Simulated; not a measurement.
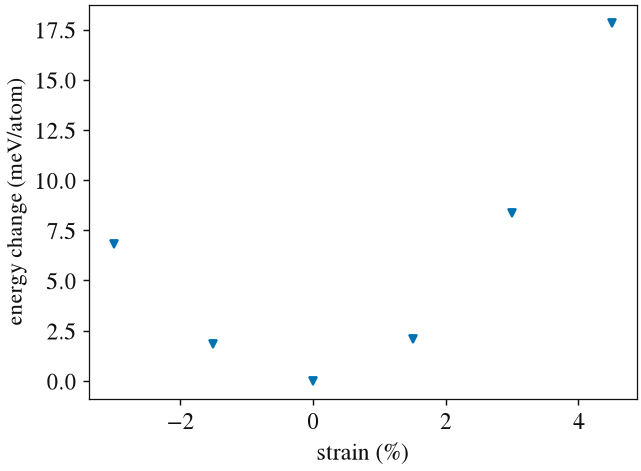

The plot gives the computed energy change against strain for TiZn, space group Pm-3m (No. 221).

Cell as given: a = 3.145 Å, b = 3.145 Å, c = 3.145 Å, α = 90.00°, β = 90.00°, γ = 90.00°; 2 atoms.

Method: energy, stress and cell of a relaxed crystal along a series of strains, atoms and what the cell freedom names relaxed within the symmetry; plane waves with PAW datasets, Γ-centred k mesh; energies extrapolated to zero smearing. Level: PBE, no spin polarisation.

- wave cutoff: 420 eV
- k mesh: 14×14×14
- occupations: Gaussian
- smearing width: 0.1 eV
- strain kind: biaxial in the ab plane
- cell freedom: length and tilt of c free

Tabulate the plotted points.

| strain (%) | energy change (meV/atom) |
| --- | --- |
| −3.0 | 6.83 |
| −1.5 | 1.86 |
| 0.0 | 0.00 |
| 1.5 | 2.08 |
| 3.0 | 8.37 |
| 4.5 | 17.84 |

Wall time of the runs with 2 atoms in the input: PBE single point, 3.5 s; PBE cell relaxation (5 runs), 85 s to 1.7 min each. They ran on one thread (processor not recorded). This isn't a like-for-like benchmark. The program was a development build.
